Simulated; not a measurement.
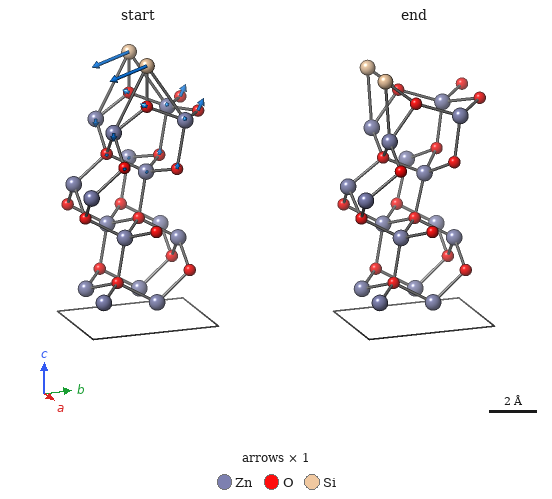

The structure of a slab of composition Zn8SiO8 (cut from the P6_3mc phase) before (left) and after (right) a constrained relaxation, at one scale. The blue arrows give the displacements, at their true length.

Style: ball-and-stick. Shown: the 2 × 1 repeat of the cell, outlined in the plane, without the vacuum (origin shifted), slightly off an axis.

Case: Si put at a top O site. The slab is the (1 0 1) face of ZnO with Si on it. 8 atoms are held fixed.

Method: DFT PBEsol, scalar-relativistic, plane waves, PAW.

The input:
```yaml
crystal:
  lattice:
    - [3.2300235054, 0.0, 0.0]
    - [-1.6150117527, 5.9172362772, 0.0]
    - [0.0, 0.0, 27.7398240803]
  atoms:
    - { symbol: Zn, position: [0.879747049, 0.7594940979, 0.30641867] }
    - { symbol: Zn, position: [0.148370217, 0.2967404339, 0.3212287785] }
    - { symbol: O, position: [0.7326227777, 0.4652455554, 0.3400907585] }
    - { symbol: O, position: [0.0012459457, 0.0024918913, 0.354900867] }
    - { symbol: Zn, position: [0.4914860568, 0.9829721137, 0.3952793208] }
    - { symbol: Zn, position: [0.7601092248, 0.5202184496, 0.4100894293] }
    - { symbol: O, position: [0.3443617855, 0.6887235711, 0.4289514094] }
    - { symbol: O, position: [0.6129849536, 0.2259699071, 0.4437615178] }
    - { symbol: Zn, position: [0.1025831937, 0.2050275528, 0.4864900669] }
    - { symbol: Zn, position: [0.371863188, 0.7438982722, 0.5012625149] }
    - { symbol: O, position: [0.9540440975, 0.9082984424, 0.5149466636] }
    - { symbol: O, position: [0.2250739684, 0.4502369767, 0.5321065642] }
    - { symbol: Zn, position: [0.7185575137, 0.43624304, 0.5759150644] }
    - { symbol: Zn, position: [0.9844374975, 0.9694622728, 0.5906809061] }
    - { symbol: O, position: [0.5655644172, 0.1317960403, 0.5933649232] }
    - { symbol: O, position: [0.8414424608, 0.6838669214, 0.614888772] }
    - { symbol: Si, position: [0.8414424608, 0.6838669214, 0.6790564465], spin: 2.0 }
basis:
  ecutwfc: 420
kpoints:
  mp_grid: { grid: [9, 5, 1] }
hamiltonian:
  xc: pbesol
scf:
  occupations: { method: gaussian, width: 0.05 }
output:
  forces: true
  eigenvalues: true
  populations: true
  write_density: true
  write_potential: true
  elf: true
  volumetric_format: npy
magnetization:
  spin_polarized: true
relax:
  adjacent_minimum: "off"
  f_tol: 0.03
  max_steps: 70
  constraints: [{ sites: [0, 1, 2, 3, 4, 5, 6, 7] }]
efield:
  axis: 3
  dipole_correction: true
  ramp_width: 0.04
```

Run as
```bash
dft run input.yaml --threads 4 --pin off --max-ram 10240MiB --backend cpu --events-out ev --progress --plain --runs-dir out
```

**What changed between the two?**

Over 15 accepted moves (16 points after the start) the energy falls by 1.916 eV per cell of the calculation. Largest force component left free by the constraints: 5.1 eV/Å at the start, 0.011 eV/Å at the end. 1 step only repeated the SCF at the same geometry. The atom that moves furthest is Si17 (1.76 Å at 70° to the normal (−c side)). By element the largest moves are Si 1.76 Å, O 0.60 Å, Zn 0.38 Å. The lattice vectors keep their values. Near-neighbour distances that change, for instance: O15–Si17 4.040 → 1.830 Å, Zn14–Si17 2.978 → 3.687 Å, Zn13–Si17 3.214 → 2.638 Å, Zn13–O15 1.865 → 2.098 Å. Bond angles that change, for instance: Zn14–O16–Si17 111.7° → 160.5°, O15–Zn13–O16 128.5° → 83.6°, Zn13–O16–Si17 126.4° → 91.3°. The program noted that the starting moments weren't kept. The run took 15 min on 4 threads of AMD EPYC 9R45 96-Core Processor (Zen 5), on a shared host, peak memory 2.7 GiB.

Limits of the set-up: the periodic images lie only 3.2 Å apart, so the values are limited by the cell's size.
